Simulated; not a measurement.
## Run report: BN, single-point calculation (part 2 of 2)

Continued. System: BN (slab, 36 atoms in the cell). Method: DFT PBE+D3(BJ), scalar-relativistic, plane waves, PAW, no spin polarisation; cutoff 420 eV, 3×3×1 k-mesh, Gaussian smearing of 0.05 eV. The structure derives from an entry of the Crystallography Open Database. It belongs to a series of runs on one base structure; here: the slab at its places in the relaxed adsorbed structure.

### What the program printed, continued
```
--- Forces (eV/Å), atoms counted from 1 ---
  atom   1  B      0.00000892     0.00057312     0.02050821
  atom   2  B      0.00123604     0.00206165     0.02309451
  atom   3  B     -0.00034616    -0.00101000     0.02108381
  atom   4  B     -0.00043358     0.00075285     0.02077934
  atom   5  B     -0.00155185     0.00188540     0.02198411
  atom   6  B     -0.00036455    -0.00287821     0.02298344
  atom   7  B      0.00054075     0.00123225     0.02124820
  atom   8  B      0.00043240     0.00175981     0.02088774
  atom   9  B      0.00082638    -0.00080409     0.02054742
  atom  10  N      0.00026626    -0.00032018    -0.02286107
  atom  11  N     -0.00103115     0.00149336    -0.02322075
  atom  12  N     -0.00009731     0.00150011    -0.02119465
  atom  13  N      0.00040718     0.00015126    -0.02148809
  atom  14  N      0.00076990     0.00120214    -0.02658034
  atom  15  N     -0.00051377     0.00230243    -0.02267646
  atom  16  N     -0.00006564     0.00080963    -0.02136103
  atom  17  N      0.00086374     0.00148114    -0.02174309
  atom  18  N      0.00124743     0.00194553    -0.02257765
  atom  19  B     -0.04402086    -0.12017888     0.00615363
  atom  20  B     -0.05787053     0.02666985    -0.04863553
  atom  21  B     -0.02437139     0.00838014     0.00152270
  atom  22  B      0.03466360    -0.09229610    -0.00060993
  atom  23  B      0.02245829     0.03085468    -0.11998471
  atom  24  B     -0.00271993     0.07547541     0.04210943
  atom  25  B      0.00302475    -0.05584866     0.02143202
  atom  26  B      0.03205070     0.05059831    -0.02733112
  atom  27  B      0.02607368     0.06058413     0.07087021
  atom  28  N      0.00142302     0.03124035    -0.02482392
  atom  29  N      0.02981203     0.05074431     0.09835598
  atom  30  N      0.00111345    -0.03775811     0.00197338
  atom  31  N     -0.01701967     0.01102600    -0.04645011
  atom  32  N     -0.02917822     0.02661420     0.05939497
  atom  33  N     -0.01810919    -0.07750459     0.04852287
  atom  34  N      0.02127987     0.01604377    -0.04117775
  atom  35  N      0.00572503     0.01569414    -0.00050163
  atom  36  N      0.01347061    -0.03447522    -0.03023067
  max |Σ_I F_I| component: 3.48e-6 eV/Å
--- Band table (eV; the first three rows and the last of 5) ---
  k-point 0: bands = ["-20.6045", "-20.4668", "-18.6525", "-18.6510", "-18.6488", "-18.6452", "-18.6427", "-18.6413", "-18.5532", "-18.5526", "-18.5497", "-18.5477", "-18.5432", "-18.5423", "-16.8828", "-16.8826", "-16.8780", "-16.8767", "-10.8172", "-10.8171", "-10.7418", "-10.7418", "-10.0492", "-10.0489", "-10.0434", "-10.0418", "-9.7782", "-9.7768", "-9.7741", "-9.7718", "-9.7699", "-9.7681", "-9.7405", "-9.7399", "-9.7371", "-9.7328", "-9.7299", "-9.7292", "-8.6125", "-7.6082", "-6.4845", "-6.4813", "-6.4781", "-6.4767", "-6.4745", "-6.4738", "-6.4550", "-6.4529", "-6.4500", "-6.4478", "-6.4433", "-6.4412", "-5.8870", "-5.8836", "-5.8812", "-5.8760", "-5.8751", "-5.8725", "-5.0621", "-5.0613", "-5.0594", "-5.0555", "-5.0550", "-5.0532", "-4.2312", "-4.2310", "-4.2145", "-4.2135", "-2.9197", "-2.9196", "-2.9033", "-2.9030", "1.7995", "1.7998", "1.8362", "1.8367", "1.9129", "2.3933", "3.0348", "3.7128", "3.9767", "3.9873", "3.9934", "3.9993", "4.0058", "4.0163", "4.0166", "4.3604", "4.3675", "4.3712", "4.3799", "4.3886", "4.3955", "5.1931", "5.1934", "5.1935", "5.1953", "5.1963", "5.1972", "5.2641", "5.4949", "6.0554", "6.0595", "6.0610", "6.0625", "6.0636", "6.0644", "6.5325"]
  k-point 1: bands = ["-20.3664", "-20.2326", "-19.6773", "-19.5554", "-19.0324", "-19.0322", "-18.9239", "-18.9236", "-17.9651", "-17.9648", "-17.8891", "-17.8888", "-17.6582", "-17.6031", "-17.2308", "-17.2304", "-17.1900", "-17.1893", "-11.5120", "-11.4709", "-11.0415", "-11.0408", "-11.0060", "-11.0053", "-10.6948", "-10.6943", "-10.6599", "-10.6593", "-9.0073", "-9.0067", "-8.9766", "-8.9758", "-8.6650", "-8.6645", "-8.6421", "-8.6413", "-8.2885", "-7.4322", "-7.4319", "-7.4235", "-7.4004", "-7.3997", "-7.3811", "-7.3013", "-7.2704", "-6.9678", "-6.9377", "-6.6645", "-6.6639", "-6.6354", "-6.6348", "-6.4286", "-6.4284", "-6.3965", "-5.6106", "-5.5857", "-5.5601", "-5.5590", "-5.1876", "-5.1726", "-4.8644", "-4.8635", "-4.6720", "-4.6512", "-4.3655", "-4.1672", "-4.1662", "-3.7709", "-3.6668", "-3.6656", "-3.2199", "-3.2181", "1.9376", "2.0396", "2.0445", "2.3190", "2.3446", "2.3485", "2.6146", "2.7741", "2.8856", "2.8905", "3.3164", "3.3204", "3.4304", "3.4589", "3.8552", "4.1003", "4.3721", "4.5716", "4.5722", "4.5960", "4.6013", "4.6022", "5.0857", "5.0904", "5.2181", "5.3239", "5.5769", "5.7866", "5.7873", "5.8000", "5.8010", "5.8705", "6.1104", "6.5857", "6.5864", "6.6061"]
  k-point 2: bands = ["-20.3664", "-20.2326", "-19.6772", "-19.5555", "-19.0328", "-19.0321", "-18.9239", "-18.9233", "-17.9655", "-17.9648", "-17.8893", "-17.8883", "-17.6566", "-17.6047", "-17.2316", "-17.2301", "-17.1901", "-17.1887", "-11.5075", "-11.4752", "-11.0451", "-11.0414", "-11.0053", "-11.0017", "-10.6977", "-10.6948", "-10.6592", "-10.6567", "-9.0086", "-9.0075", "-8.9757", "-8.9746", "-8.6663", "-8.6644", "-8.6425", "-8.6406", "-8.2884", "-7.4326", "-7.4319", "-7.4235", "-7.4002", "-7.3992", "-7.3820", "-7.3006", "-7.2695", "-6.9680", "-6.9380", "-6.6638", "-6.6625", "-6.6362", "-6.6348", "-6.4295", "-6.4291", "-6.3962", "-5.6112", "-5.5871", "-5.5595", "-5.5570", "-5.1869", "-5.1723", "-4.8668", "-4.8636", "-4.6721", "-4.6519", "-4.3574", "-4.1671", "-4.1628", "-3.7826", "-3.6716", "-3.6642", "-3.2214", "-3.2119", "1.9808", "2.0112", "2.0414", "2.3191", "2.3492", "2.3749", "2.5739", "2.7737", "2.8571", "2.8840", "3.3237", "3.3491", "3.4304", "3.4590", "3.8544", "4.1002", "4.3720", "4.5708", "4.5719", "4.5971", "4.6024", "4.6035", "5.0788", "5.0884", "5.2177", "5.3255", "5.5770", "5.7859", "5.7869", "5.7985", "5.8054", "5.8705", "6.1155", "6.5854", "6.5866", "6.6046"]
  k-point 4: bands = ["-20.3664", "-20.2326", "-19.6773", "-19.5555", "-19.0329", "-19.0319", "-18.9240", "-18.9232", "-17.9656", "-17.9646", "-17.8894", "-17.8883", "-17.6569", "-17.6045", "-17.2317", "-17.2300", "-17.1903", "-17.1886", "-11.5082", "-11.4747", "-11.0451", "-11.0407", "-11.0059", "-11.0017", "-10.6976", "-10.6943", "-10.6595", "-10.6567", "-9.0086", "-9.0073", "-8.9760", "-8.9748", "-8.6664", "-8.6641", "-8.6424", "-8.6404", "-8.2885", "-7.4327", "-7.4319", "-7.4236", "-7.4004", "-7.3994", "-7.3823", "-7.3005", "-7.2697", "-6.9677", "-6.9377", "-6.6636", "-6.6631", "-6.6359", "-6.6352", "-6.4294", "-6.4291", "-6.3961", "-5.6108", "-5.5866", "-5.5594", "-5.5576", "-5.1872", "-5.1727", "-4.8669", "-4.8631", "-4.6719", "-4.6515", "-4.3586", "-4.1678", "-4.1626", "-3.7808", "-3.6719", "-3.6633", "-3.2227", "-3.2114", "1.9743", "2.0112", "2.0464", "2.3190", "2.3449", "2.3745", "2.5798", "2.7737", "2.8574", "2.8892", "3.3192", "3.3485", "3.4305", "3.4591", "3.8545", "4.1002", "4.3720", "4.5708", "4.5720", "4.5967", "4.6020", "4.6037", "5.0788", "5.0895", "5.2178", "5.3252", "5.5770", "5.7860", "5.7870", "5.7980", "5.8060", "5.8706", "6.1147", "6.5858", "6.5869", "6.6043"]
```

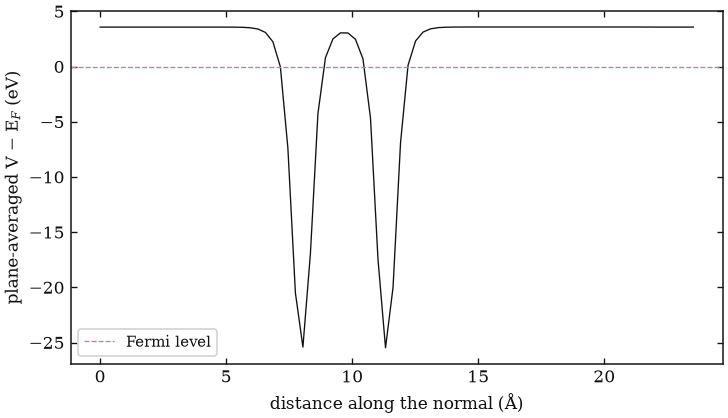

Fig. 1: Plane average of the electrostatic potential energy of an electron across the cell, from the Fermi level. The vacuum level lies 3.58 eV above the Fermi level.

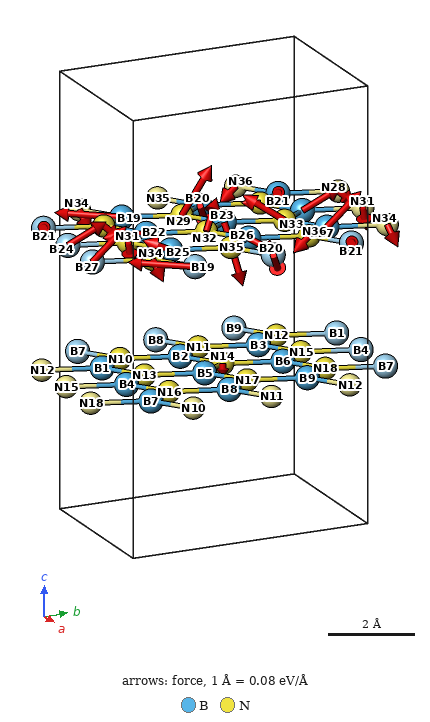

Fig. 2: Forces on the atoms as red arrows (ball-and-stick view of the cell of the calculation, with the vacuum cut short, seen slightly off an axis; neighbours outside the cell are drawn fainter; atoms are numbered from 1 in the order of the input). The largest act on B19, B23 (0.13 eV/Å); N29 (0.11 eV/Å); B22, B27 (0.10 eV/Å); N33 (0.09 eV/Å), among others. The geometry is not a stationary point of this energy.

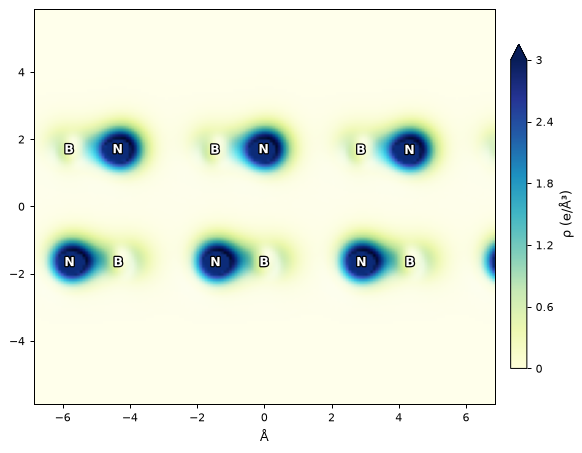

Fig. 3: Valence electron density on the (110) plane of the calculation cell, a cut from vacuum to vacuum. Atoms in the plane: B and N. B–N (1.45 Å): ρ is about 1.8 e/Å³ halfway. The density dies away to nearly zero in the vacuum. The plotted fields are those of the smooth pseudo-waves, so they aren't physical inside the PAW spheres.

The PBE+D3(BJ) single point behind this (36 atoms in its input) needed 31 s of wall time on 4 threads of Arm Neoverse V1, with a peak memory of 2.6 GiB. Command: `dft run input.yaml --threads 4 --pin off --max-ram 10240MiB --backend cpu --events-out ev --progress --plain --runs-dir out`. The host was shared, so the time is rough. The program was a development build.
